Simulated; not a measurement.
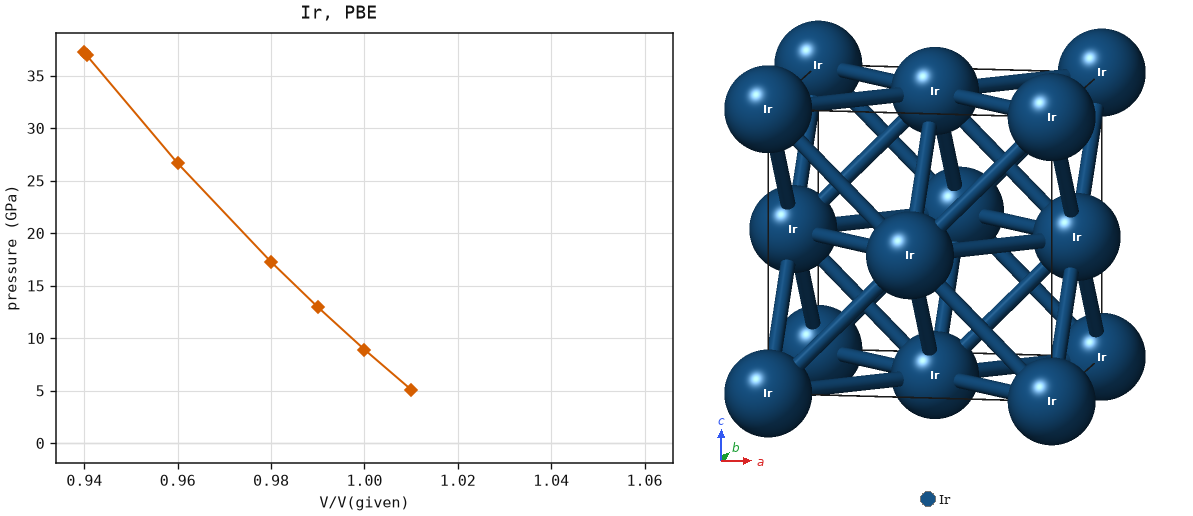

The plot gives the computed pressure against V/V(given) for Ir, space group Fm-3m (No. 225). The conventional cell is drawn beside the plot.

Cell as given: a = 2.715 Å, b = 2.715 Å, c = 2.715 Å, α = 60.00°, β = 60.00°, γ = 60.00°; 1 atom.

Method: periodic Kohn-Sham DFT of a crystal at fixed atoms, scaled to the stated factor times the given cell; pressure positive in compression. Level: PBE.

- method: frozen-core PAW
- relativity: scalar
- k mesh: 15×15×15
- occupations: Fermi–Dirac
- smearing width: 0.05 eV
- wave cutoff: 420 eV
- PAW set: soft_2

V(given) is 14.15 Å³/atom.

The points at V/V(given) 1.0200, 1.0400 and 1.0600 are left out of the plot. What values does the calculation give there?

```
V/V(given)  pressure (GPa)
    1.0200             1.5
    1.0400            -5.1
    1.0600           -10.9
```

Caveats: no spin-orbit coupling on heavy atoms.

Cost: 10 timed runs behind this took 2.7 to 7.6 s of wall time each (median 3 s), on one thread of Arm Neoverse V1. The hosts were shared with other jobs. The program was a development build.
